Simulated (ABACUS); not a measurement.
**Electronic-structure run, with input and output: NiS2 (part 2 of 2)**

The same run, continued: NiS2 (Pa-3, 12 atoms in the cell); Kohn-Sham DFT of a periodic cell, PBEsol, SSSP 1.3 efficiency PBE, spin-polarised (ABACUS 3.10.1); cutoff 748.31 eV, fermi-dirac of 0.05 eV, collinear spins. The structure derives from an entry of the Crystallography Open Database. It belongs to a series of runs on one base structure; here: bands on the converged density.

Geometry of the input (Å; fractional positions):
```
5.6873  0.0000  0.0000
0.0000  5.6873  0.0000
0.0000  0.0000  5.6873
Ni 0.0000  0.5000  0.5000
Ni 0.5000  0.5000  0.0000
Ni 0.5000  0.0000  0.5000
Ni 0.0000  0.0000  0.0000
S  0.3955  0.1045  0.8955
S  0.1045  0.8955  0.3955
S  0.8955  0.3955  0.1045
S  0.6045  0.6045  0.6045
S  0.6045  0.8955  0.1045
S  0.8955  0.1045  0.6045
S  0.1045  0.6045  0.8955
S  0.3955  0.3955  0.3955
```

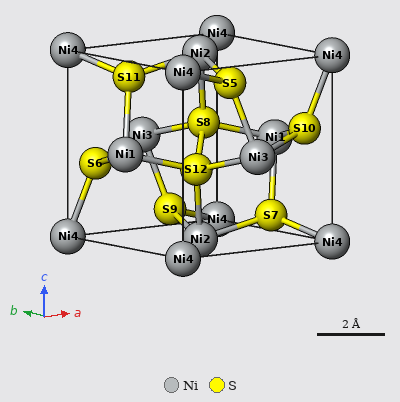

**Figure 1.** The structure (ball-and-stick view of the cell of the calculation, seen at an oblique angle; atoms are numbered from 1 in the order of the input). An atom can appear more than once, as a periodic image.

The program's output, continued:
```
 STATE ENERGY(eV) AND OCCUPATIONS    NSPIN == 2
SPIN UP :
 1/10 kpoint (Cartesian) = 0.0000 0.0000 0.0000 (8409 pws)
       1       -92.5325      0.0263158
       2       -92.5324      0.0263158
       3       -92.5324      0.0263158
       4       -92.5324      0.0263158
       5       -52.9854      0.0263158
       6       -52.9854      0.0263158
       7       -52.9854      0.0263158
       8       -52.9852      0.0263158
       9       -52.9852      0.0263158
      10       -52.9851      0.0263158
      11       -52.9851      0.0263158
      12       -52.9851      0.0263158
      13       -52.9367      0.0263158
      14       -52.9367      0.0263158
      15       -52.9367      0.0263158
      16       -52.9367      0.0263158
      17       -6.40070      0.0263158
      18       -5.03606      0.0263158
      19       -5.03606      0.0263158
      20       -5.03606      0.0263158
      21       -1.60895      0.0263158
      22       -1.60895      0.0263158
      23       -1.60895      0.0263158
      24      -0.689586      0.0263158
      25        4.16356      0.0263158
      26        4.16356      0.0263158
      27        4.16356      0.0263158
      28        4.45251      0.0263158
      29        4.45251      0.0263158
      30        4.45251      0.0263158
      31        4.47922      0.0263158
      32        5.25509      0.0263158
      33        5.25509      0.0263158
      34        5.46277      0.0263158
      35        5.46277      0.0263158
      36        5.46277      0.0263158
      37        6.75053      0.0263158
      38        6.75053      0.0263158
      39        6.75053      0.0263158
      40        6.96942      0.0263158
      41        6.96942      0.0263158
      42        6.96942      0.0263158
      43        7.03458      0.0263158
      44        7.03458      0.0263158
      45        8.54123      0.0263158
      46        8.54123      0.0263158
      47        8.54123      0.0263158
      48        8.84361      0.0263158
      49        8.84361      0.0263158
      50        8.84361      0.0263158
      51        8.90503      0.0263158
      52        8.90503      0.0263158
      53        8.95657      0.0263158
      54        8.95657      0.0263158
      55        8.95657      0.0263158
      56        9.04024      0.0263158
      57        10.1676      0.0263083
      58        10.1676      0.0263083
      59        10.1676      0.0263083
      60        11.7503    1.65058e-12
      61        11.8196    4.12975e-13
      62        11.8196    4.12975e-13
      63        11.8196    4.12975e-13
      64        12.3785    5.76874e-18
      65        12.3785    5.76874e-18
      66        13.4601    2.32759e-27
      67        13.4601    2.32759e-27
      68        13.4601    2.32759e-27
      69        15.4756    7.25368e-45
      70        16.5408    4.05211e-54
      71        16.5408    4.05211e-54
      72        16.5408    4.05211e-54
      73        17.1587    1.74077e-59
      74        17.1587    1.74077e-59
      75        17.1587    1.74077e-59
      76        17.7548    1.15769e-64
      77        17.7548    1.15769e-64
      78        17.9677    1.63814e-66
      79        17.9677    1.63814e-66
      80        17.9677    1.63814e-66

 2/10 kpoint (Cartesian) = 0.0000 0.083333 0.0000 (8529 pws)
       1       -92.5325      0.0263158
       2       -92.5324      0.0263158
       3       -92.5324      0.0263158
       4       -92.5324      0.0263158
       5       -52.9854      0.0263158
       6       -52.9854      0.0263158
       7       -52.9854      0.0263158
       8       -52.9852      0.0263158
       9       -52.9852      0.0263158
      10       -52.9851      0.0263158
      11       -52.9851      0.0263158
      12       -52.9851      0.0263158
      13       -52.9367      0.0263158
      14       -52.9367      0.0263158
      15       -52.9367      0.0263158
      16       -52.9367      0.0263158
      17       -6.38195      0.0263158
      18       -5.06605      0.0263158
      19       -5.03306      0.0263158
      20       -5.03295      0.0263158
      21       -1.60375      0.0263158
      22       -1.60170      0.0263158
      23       -1.60036      0.0263158
      24      -0.715745      0.0263158
      25        3.97117      0.0263158
      26        4.07835      0.0263158
      27        4.13873      0.0263158
      28        4.29118      0.0263158
      29        4.46915      0.0263158
      30        4.60867      0.0263158
      31        4.67141      0.0263158
      32        4.98514      0.0263158
      33        5.30418      0.0263158
      34        5.52233      0.0263158
      35        5.53312      0.0263158
      36        5.76628      0.0263158
      37        6.61205      0.0263158
      38        6.75281      0.0263158
      39        6.75796      0.0263158
      40        6.76933      0.0263158
      41        6.98721      0.0263158
      42        7.04045      0.0263158
      43        7.06339      0.0263158
      44        7.30536      0.0263158
      45        8.55291      0.0263158
      46        8.56440      0.0263158
      47        8.56729      0.0263158
      48        8.84326      0.0263158
      49        8.84765      0.0263158
      50        8.84854      0.0263158
      51        8.89390      0.0263158
      52        8.90721      0.0263158
      53        8.95371      0.0263158
      54        8.95600      0.0263158
      55        8.95772      0.0263158
      56        9.04271      0.0263158
      57        10.1581      0.0263096
      58        10.1682      0.0263082
      59        10.1682      0.0263082
      60        11.6205    2.21576e-11
      61        11.7848    8.28964e-13
      62        11.8140    4.61456e-13
      63        11.9860    1.48178e-14
      64        12.2284    1.16131e-16
      65        12.3615    8.11657e-18
      66        13.3741    1.29963e-26
      67        13.4336    3.95276e-27
      68        13.4470    3.02329e-27
      69        15.4481    1.25567e-44
      70        16.5096    7.57362e-54
      71        16.5713    2.20171e-54
      72        16.8248    1.38289e-56
      73        16.8416    9.89737e-57
      74        17.0459    1.66366e-58
      75        17.1796    1.14680e-59
      76        17.3201    6.89958e-61
      77        17.8316    2.48849e-65
      78        17.9125    4.93782e-66
      79        17.9162    4.58266e-66
      80        18.1648    3.17738e-68

 3/10 kpoint (Cartesian) = 0.0000 0.16667 0.0000 (8537 pws)
       1       -92.5325      0.0263158
       2       -92.5324      0.0263158
       3       -92.5324      0.0263158
       4       -92.5324      0.0263158
       5       -52.9854      0.0263158
       6       -52.9854      0.0263158
       7       -52.9854      0.0263158
       8       -52.9852      0.0263158
       9       -52.9852      0.0263158
      10       -52.9851      0.0263158
      11       -52.9851      0.0263158
      12       -52.9851      0.0263158
      13       -52.9367      0.0263158
      14       -52.9367      0.0263158
      15       -52.9367      0.0263158
      16       -52.9367      0.0263158
      17       -6.32636      0.0263158
      18       -5.15192      0.0263158
      19       -5.02478      0.0263158
      20       -5.02441      0.0263158
      21       -1.58917      0.0263158
      22       -1.58236      0.0263158
      23       -1.57425      0.0263158
      24      -0.789376      0.0263158
      25        3.72304      0.0263158
      26        3.90256      0.0263158
      27        4.06549      0.0263158
      28        4.08329      0.0263158
      29        4.49536      0.0263158
      30        4.70266      0.0263158
      31        4.73626      0.0263158
      32        5.00346      0.0263158
      33        5.42317      0.0263158
      34        5.62000      0.0263158
      35        5.73029      0.0263158
      36        6.15667      0.0263158
      37        6.37995      0.0263158
      38        6.58936      0.0263158
      39        6.76657      0.0263158
      40        6.86601      0.0263158
      41        7.02355      0.0263158
      42        7.05753      0.0263158
      43        7.16918      0.0263158
      44        7.61816      0.0263158
      45        8.58849      0.0263158
      46        8.61756      0.0263158
      47        8.63725      0.0263158
      48        8.84292      0.0263158
      49        8.84998      0.0263158
      50        8.86211      0.0263158
      51        8.86769      0.0263158
      52        8.91305      0.0263158
      53        8.95465      0.0263158
      54        8.95830      0.0263158
      55        8.96185      0.0263158
      56        9.04994      0.0263158
      57        10.1330      0.0263120
      58        10.1770      0.0263067
      59        10.1789      0.0263064
      60        11.4929    2.84210e-10
      61        11.6834    6.29869e-12
      62        11.8025    5.81037e-13
      63        11.8408    2.70334e-13
      64        12.2025    1.95151e-16
      65        12.3081    2.36144e-17
      66        13.1813    6.14003e-25
      67        13.3543    1.93111e-26
      68        13.4041    7.12223e-27
      69        15.4707    8.00016e-45
      70        16.2523    1.29899e-51
      71        16.3391    2.28886e-52
      72        16.6566    3.99813e-55
      73        16.7571    5.35895e-56
      74        16.8298    1.25261e-56
      75        17.2405    3.39050e-60
      76        17.4620    4.04028e-62
      77        17.6551    8.48945e-64
      78        17.8089    3.92051e-65
      79        18.0842    1.59191e-67
      80        18.1302    6.34779e-68

 4/10 kpoint (Cartesian) = 0.0000 0.25000 0.0000 (8561 pws)
       1       -92.5325      0.0263158
       2       -92.5324      0.0263158
       3       -92.5324      0.0263158
       4       -92.5324      0.0263158
       5       -52.9854      0.0263158
       6       -52.9854      0.0263158
       7       -52.9854      0.0263158
       8       -52.9852      0.0263158
       9       -52.9852      0.0263158
      10       -52.9852      0.0263158
      11       -52.9852      0.0263158
      12       -52.9851      0.0263158
      13       -52.9367      0.0263158
      14       -52.9367      0.0263158
      15       -52.9367      0.0263158
      16       -52.9367      0.0263158
      17       -6.23589      0.0263158
      18       -5.28276      0.0263158
      19       -5.01331      0.0263158
      20       -5.01270      0.0263158
      21       -1.56822      0.0263158
      22       -1.55718      0.0263158
      23       -1.52972      0.0263158
      24      -0.897801      0.0263158
      25        3.52416      0.0263158
      26        3.72948      0.0263158
      27        3.85956      0.0263158
      28        3.94006      0.0263158
      29        4.51651      0.0263158
      30        4.52686      0.0263158
      31        4.86838      0.0263158
      32        5.34766      0.0263158
      33        5.55017      0.0263158
      34        5.65944      0.0263158
      35        6.02041      0.0263158
      36        6.13563      0.0263158
      37        6.47952      0.0263158
      38        6.52269      0.0263158
      39        6.81635      0.0263158
      40        7.00512      0.0263158
      41        7.08421      0.0263158
      42        7.11994      0.0263158
      43        7.22796      0.0263158
      44        7.85236      0.0263158
      45        8.64054      0.0263158
      46        8.66587      0.0263158
      47        8.73075      0.0263158
      48        8.81830      0.0263158
      49        8.82934      0.0263158
      50        8.84211      0.0263158
      51        8.90876      0.0263158
      52        8.92051      0.0263158
      53        8.95300      0.0263158
      54        8.97385      0.0263158
      55        9.00367      0.0263158
      56        9.05981      0.0263158
      57        10.1020      0.0263138
      58        10.2154      0.0262963
      59        10.2219      0.0262936
      60        11.3532    4.64817e-09
      61        11.3760    2.94573e-09
      62        11.5227    1.56504e-10
      63        11.7970    6.48226e-13
      64        12.2159    1.49211e-16
      65        12.4035    3.50263e-18
      66        12.9909    2.76566e-23
      67        13.2260    2.51043e-25
      68        13.3247    3.48693e-26
      69        15.5842    8.25635e-46
      70        15.6898    9.99290e-47
      71        15.9741    3.39207e-49
      72        16.3948    7.52110e-53
      73        16.4254    4.07702e-53
      74        16.7727    3.92176e-56
      75        17.3086    8.68056e-61
      76        17.6907    4.16825e-64
      77        17.6937    3.92966e-64
      78        17.9116    5.03282e-66
      79        18.1898    1.92647e-68
      80        18.2716    3.75633e-69

 5/10 kpoint (Cartesian) = 0.0000 0.33333 0.0000 (8566 pws)
       1       -92.5325      0.0263158
       2       -92.5324      0.0263158
       3       -92.5324      0.0263158
       4       -92.5324      0.0263158
       5       -52.9853      0.0263158
       6       -52.9853      0.0263158
       7       -52.9853      0.0263158
       8       -52.9853      0.0263158
       9       -52.9852      0.0263158
      10       -52.9852      0.0263158
      11       -52.9852      0.0263158
      12       -52.9851      0.0263158
      13       -52.9367      0.0263158
      14       -52.9367      0.0263158
      15       -52.9367      0.0263158
      16       -52.9367      0.0263158
      17       -6.11400      0.0263158
      18       -5.44397      0.0263158
      19       -5.00161      0.0263158
      20       -5.00096      0.0263158
      21       -1.54554      0.0263158
      22       -1.53387      0.0263158
      23       -1.46551      0.0263158
      24       -1.02480      0.0263158
      25        3.39443      0.0263158
      26        3.60433      0.0263158
      27        3.64918      0.0263158
      28        3.78337      0.0263158
      29        4.46088      0.0263158
      30        4.52489      0.0263158
      31        5.01705      0.0263158
      32        5.63163      0.0263158
      33        5.63634      0.0263158
      34        5.65190      0.0263158
      35        5.93511      0.0263158
      36        6.37464      0.0263158
      37        6.40125      0.0263158
      38        6.76888      0.0263158
      39        6.98758      0.0263158
      40        7.02056      0.0263158
      41        7.11769      0.0263158
      42        7.24528      0.0263158
      43        7.35630      0.0263158
      44        7.86926      0.0263158
      45        8.68309      0.0263158
      46        8.68931      0.0263158
      47        8.75972      0.0263158
      48        8.82967      0.0263158
      49        8.82991      0.0263158
      50        8.85651      0.0263158
      51        8.92770      0.0263158
      52        8.95172      0.0263158
      53        8.96752      0.0263158
      54        9.00929      0.0263158
      55        9.06682      0.0263158
      56        9.07010      0.0263158
      57        10.0848      0.0263144
      58        10.3149      0.0261736
      59        10.3240      0.0261455
      60        10.8861    5.28836e-05
      61        11.2391    4.54966e-08
      62        11.3128    1.04171e-08
      63        11.8094    5.06378e-13
      64        12.0984    1.56338e-15
      65        12.5478    1.95481e-19
      66        12.8759    2.76121e-22
      67        13.0616    6.72365e-24
      68        13.2077    3.61947e-25
      69        15.3040    2.24212e-43
      70        15.5900    7.35658e-46
      71        15.7685    2.06954e-47
      72        16.0350    1.00341e-49
      73        16.1069    2.38111e-50
      74        16.8312    1.21782e-56
      75        17.2766    1.64909e-60
      76        17.7010    3.39099e-64
      77        17.7879    5.96590e-65
      78        17.9122    4.97155e-66
      79        18.3165    1.52775e-69
      80        18.4927    4.50984e-71

 6/10 kpoint (Cartesian) = 0.0000 0.41667 0.0000 (8586 pws)
       1       -92.5325      0.0263158
       2       -92.5324      0.0263158
       3       -92.5324      0.0263158
       4       -92.5324      0.0263158
       5       -52.9853      0.0263158
       6       -52.9853      0.0263158
       7       -52.9853      0.0263158
       8       -52.9853      0.0263158
       9       -52.9852      0.0263158
      10       -52.9852      0.0263158
      11       -52.9852      0.0263158
      12       -52.9852      0.0263158
      13       -52.9367      0.0263158
      14       -52.9367      0.0263158
      15       -52.9367      0.0263158
      16       -52.9367      0.0263158
      17       -5.96575      0.0263158
      18       -5.62037      0.0263158
      19       -4.99284      0.0263158
      20       -4.99241      0.0263158
      21       -1.52664      0.0263158
      22       -1.51915      0.0263158
      23       -1.38076      0.0263158
      24       -1.15489      0.0263158
      25        3.34350      0.0263158
      26        3.48015      0.0263158
      27        3.54646      0.0263158
      28        3.64569      0.0263158
      29        4.46077      0.0263158
      30        4.51410      0.0263158
      31        5.18764      0.0263158
      32        5.58086      0.0263158
      33        5.64253      0.0263158
      34        5.65576      0.0263158
      35        6.03165      0.0263158
      36        6.32151      0.0263158
      37        6.77975      0.0263158
      38        6.87647      0.0263158
      39        6.99815      0.0263158
      40        7.15285      0.0263158
      41        7.23616      0.0263158
      42        7.26598      0.0263158
      43        7.51257      0.0263158
      44        7.62808      0.0263158
      45        8.67687      0.0263158
      46        8.69580      0.0263158
      47        8.73663      0.0263158
      48        8.79243      0.0263158
      49        8.91524      0.0263158
      50        8.93228      0.0263158
      51        8.94236      0.0263158
      52        8.95789      0.0263158
      53        9.01879      0.0263158
      54        9.06243      0.0263158
      55        9.06612      0.0263158
      56        9.11146      0.0263158
      57        10.1172      0.0263130
      58        10.4908      0.0222443
      59        10.4956      0.0219028
      60        10.5073      0.0209765
      61        11.0550    1.80627e-06
      62        11.0725    1.27317e-06
      63        11.8453    2.47013e-13
      64        11.9886    1.40709e-14
      65        12.6390    3.15273e-20
      66        12.8610    3.71918e-22
      67        12.8867    2.22283e-22
      68        13.0670    6.03536e-24
      69        15.1502    4.86102e-42
      70        15.3185    1.67850e-43
      71        15.7938    1.24813e-47
      72        15.8509    3.98529e-48
      73        16.0139    1.52872e-49
      74        16.6364    5.99091e-55
      75        17.3251    6.24592e-61
      76        17.6400    1.14968e-63
      77        17.8599    1.41440e-65
      78        18.2185    1.08532e-68
      79        18.3712    5.11844e-70
      80        18.4790    5.92872e-71

[... levels at 14 further k points ...]

 --------------------------------------------
 !FINAL_ETOT_IS -21277.91733086082 eV
 --------------------------------------------

 Output bands in file: OUT.NiS2/BANDS_1.dat

 Output bands in file: OUT.NiS2/BANDS_2.dat
```

The ABACUS run behind this (12 atoms in its input, one SCF iteration) took 3.3 min on 4 MPI ranks of Intel Xeon 6975P-C (Granite Rapids). Command: `OMP_NUM_THREADS=1 mpirun -np 4 abacus > log`. The host was shared with other jobs, which can slow a run.
